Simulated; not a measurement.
```xyz
48
Lattice="-7.5031 -6.4979 6.5013 7.5031 -6.4979 -6.5013 7.5031 6.4979 6.5013" Properties=species:S:1:pos:R:3 pbc="T T T"
Mn   -1.8758   -3.2489    6.5013
Pt    3.7625   -6.5145    0.0003
Pt    1.8567   -3.2489    6.5013
Pt   -0.0109   -0.0166    6.5017
Pt    5.6273   -3.2489    0.0000
Pt    5.6273   -3.2489    6.5013
Pt   -3.7407   -6.4813    6.5010
Pt    3.7471   -0.0012    6.4983
Pt    9.3676   -3.2489    0.0000
Pt    1.8948   -9.7468    0.0000
Pt   -0.0110   -6.4813    6.5011
Pt    0.0045   -6.4991   -0.0030
Pt    5.6273    3.2489    6.5013
Pt   11.2502    0.0012    0.0030
Pt    1.8870   -3.2489    0.0000
Pt    0.0045    0.0012    0.0030
Se   11.2497   -2.1652   -1.3016
Se    1.8692   -5.4120    5.1981
Se    7.5080    4.3327    5.1997
Se    5.6273   -5.4174    5.2000
Se    3.7412   -2.1716    5.1976
Se    3.7581   -2.1542   -1.3042
Se    1.8631    1.0768    5.1974
Se   -5.6209   -5.4120    5.1981
Se    7.5135   -2.1716    5.1976
Se    7.4966   -2.1542   -1.3042
Se    5.6273    1.0818    5.1947
Se   -1.8758   -5.3765    5.1791
Se    3.7834   -8.6822   -1.3219
Se    1.8885   -5.4211   -1.3040
Se   -0.0318   -2.1843    5.1795
Se    5.6273   -5.4200   -1.3047
Se    1.8824   -7.5838    1.3033
Se    0.0050   -4.3327    1.3016
Se    5.6273   -7.6193    1.3222
Se    3.7581   -4.3436    1.3042
Se    1.8885   -1.0768    1.3040
Se    1.8693   -1.0859    7.8046
Se    0.0104  -10.8242    1.3038
Se    7.4966   -4.3436    1.3042
Se    5.6273   -1.0779    1.3047
Se    5.6273   -1.0805    7.8026
Se   -3.7197   -4.3136    7.8232
Se    3.7467    2.1652    7.8030
Se    9.3662   -1.0768    1.3040
Se   -0.0318   -4.3136    7.8232
Se   13.1305   -1.0818    1.3066
Se    3.7412   -4.3263    7.8051
```

Spin-polarised.

Computed with an electronic-structure code, DFT PBE, scalar-relativistic, plane waves, PAW.

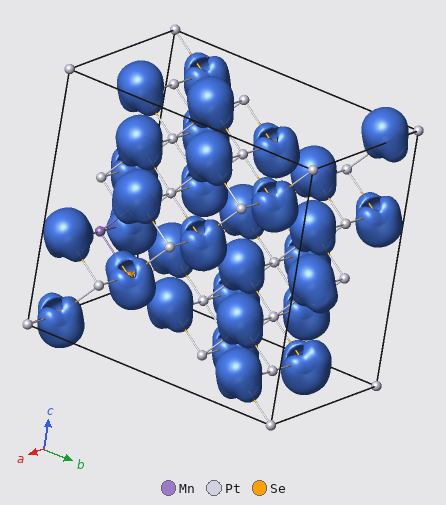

MnPt₁₅Se₃₂ (cell with a defect). Isosurface of the electron localisation function at 0.7 (blue), seen slightly off an axis. Only the valence region is drawn (cores and ρ < 0.01 e/Å³ removed). Sticks mark near contacts.

> What do the ELF domains correspond to?

The ELF exceeds this value in 32 regions wrapped around Se (the valence shell of each), counted in one cell of 48 atoms. Any copies at cell faces, edges or corners count once. Profiles from the grid: Mn–Se (2.50 Å): the ELF is about 0.65 at the midpoint. Pt–Se (2.53 Å): the ELF is about 0.50 at the midpoint.

Time and hardware: the PBE relaxation behind this (48 atoms in its input) took 5.7 min on 4 threads of AMD EPYC 9R45 (Zen 5), with a peak memory of 7.4 GiB. The command was `dft run input.yaml --threads 4 --pin off --max-ram 10240MiB --backend cpu --events-out ev --progress --plain --runs-dir out`. The host was shared, and the program was a development build.
